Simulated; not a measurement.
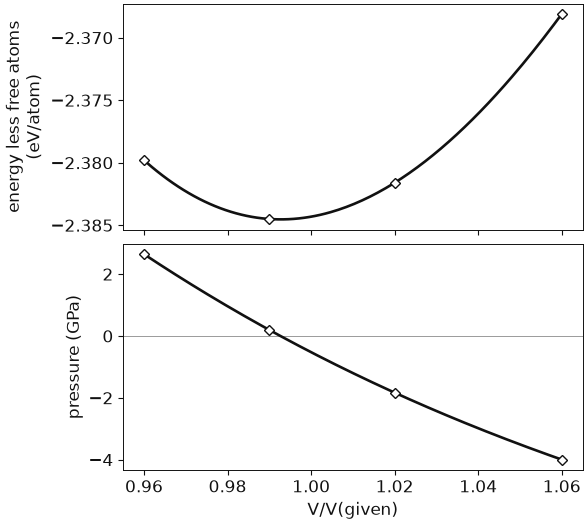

The figure shows the energy less free atoms and pressure against V/V(given) for HgF, space group I4/mmm (No. 139).

Cell as given: a = 6.033 Å, b = 6.033 Å, c = 6.033 Å, α = 144.69°, β = 144.69°, γ = 50.80°; 4 atoms.

Method: periodic Kohn-Sham DFT of a crystal at fixed atoms, scaled to the stated factor times the given cell; pressure positive in compression, energy less spherical unpolarised free atoms. Level: PBEsol, no spin-orbit coupling.

| setting | value |
| --- | --- |
| method | all-electron LAPW |
| relativity | scalar |
| k mesh | 10×10×10 |
| occupations | Fermi–Dirac |
| smearing width | 0.02 eV |
| basis error target | 1 (meV/atom) |
| nucleus | Gaussian |

V(given) is 18.25 Å³/atom.

Where does the curve of the energy less free atoms have its lowest point?

The lowest computed point is at V/V(given) 0.99 (−2.3845 eV/atom), and no other minimum shows.

What does the pressure do across the range?

It falls from 2.645 GPa at V/V(given) 0.96 to −3.998 GPa at 1.06, and changes sign near 0.99.

Note: no spin-orbit coupling on heavy atoms; shape and atomic fractions are frozen while scaling, which makes layered, chain and framework solids too stiff.

Timing: 4 timed runs behind this (inputs of 4 atoms) took 3.3 to 3.9 min of wall time each, on one thread of Arm Neoverse V2. Launch command: `dft run input.yaml --threads 1 --pin off --max-ram 4096MiB --backend cpu --events-out ev --progress --plain --runs-dir out`. The hosts were shared with other jobs. The program was a development build.
